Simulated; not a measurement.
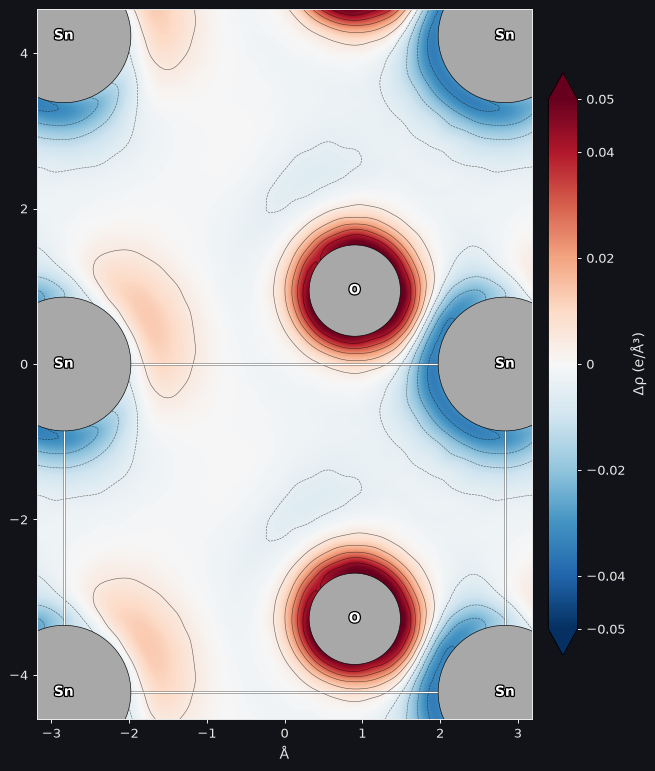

SnO. Difference of the valence pseudo-densities of two functionals at the same geometry, on the (100) plane of the calculation cell: one of LDA and r2SCAN0 less the other.

Space group Pmn2₁; a cell that goes back to a database of computed crystals (as listed there, or changed since), not necessarily the ambient phase.

Both computed with an electronic-structure code (plane waves, PAW), on the same k-point mesh. Grey discs cover the atomic cores.

Which was subtracted from which, and what does the map show?

Answer. It is r2SCAN0 less LDA. Against LDA, r2SCAN0 gives less density around Sn (−0.017 e/Å³ on average at 1.0 Å from the nucleus), more density around O (+0.034 e/Å³ on average at 0.7 Å from the nucleus) and a change of −0.017 e/Å³ at the midpoint of Sn–O.

Cost: of two timed runs behind this (inputs of 4 atoms), the shorter needed 7.8 s of wall time and the longer 64 s, on 2 threads of Arm Neoverse V1. The hosts were shared with other jobs. The program was a development build.
